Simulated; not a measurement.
```cif
data_structure
_symmetry_space_group_name_H-M 'P 1'
_symmetry_Int_Tables_number 1
_cell_length_a 3.2607
_cell_length_b 3.2607
_cell_length_c 5.1291
_cell_angle_alpha 90.000
_cell_angle_beta 90.000
_cell_angle_gamma 120.000
_cell_volume 47.23
loop_
_atom_site_label
_atom_site_type_symbol
_atom_site_fract_x
_atom_site_fract_y
_atom_site_fract_z
_atom_site_occupancy
Mg1 Mg 0.33333 0.66667 0.49679 1
Zn1 Zn 0.66667 0.33333 0.00291 1
O1 O 0.33333 0.66667 0.88351 1
O2 O 0.66667 0.33333 0.38878 1
```

Space group P3m1; a cell that goes back to a database of computed crystals (as listed there, or changed since), not necessarily the ambient phase; started from the database structure prototype, which need not be the ambient phase.

Level of theory: Hartree-Fock, plane waves, PAW.

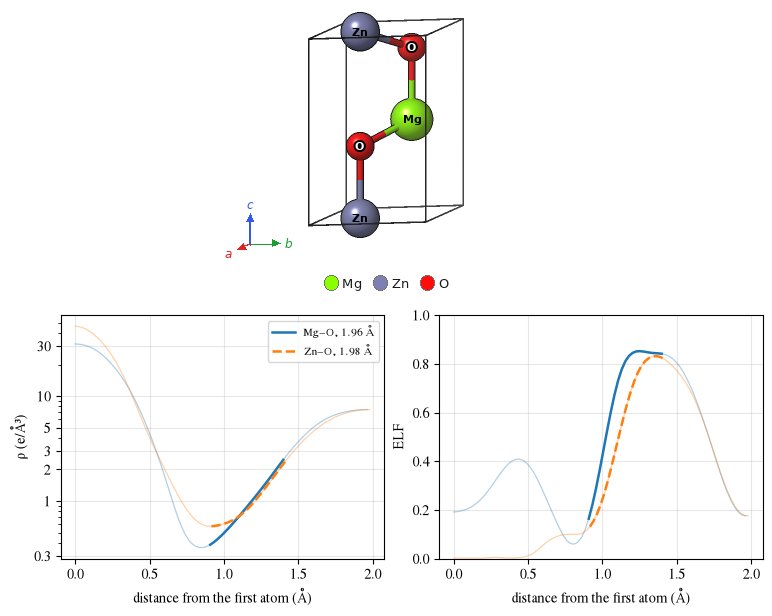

MgZnO2. Valence charge density (pseudo) and ELF along straight lines between neighbouring atoms. Thin, pale parts lie inside the atomic spheres. The structure is drawn too.

Core electrons are frozen (PAW), and the valence fields are smoothed inside the atomic spheres.

Question: What can be read from the curves?

Answer: Mg–O (1.96 Å): ρ is about 0.47 e/Å³ halfway; the ELF peaks at about 0.85 in the valence shell of O, 0.7 Å from its nucleus, and is about 0.35 at the midpoint: a closed-shell, largely ionic contact.
Zn–O (1.98 Å): the density is about 0.6 e/Å³ at the midpoint; the ELF peaks at about 0.85 in the valence shell of O, 0.6 Å from its nucleus, and is about 0.20 at the midpoint (no shared electron pair shows on this line).

Run time: the run behind this (4 atoms in its input) took 61 s of wall time on 2 threads of Arm Neoverse V2, with a peak memory of 1.4 GiB. Command: `dft run input.yaml --threads 2 --pin off --max-ram 2211MiB --backend cpu --events-out ev --progress --plain --runs-dir out`. The host was shared with other jobs. The program was a development build.
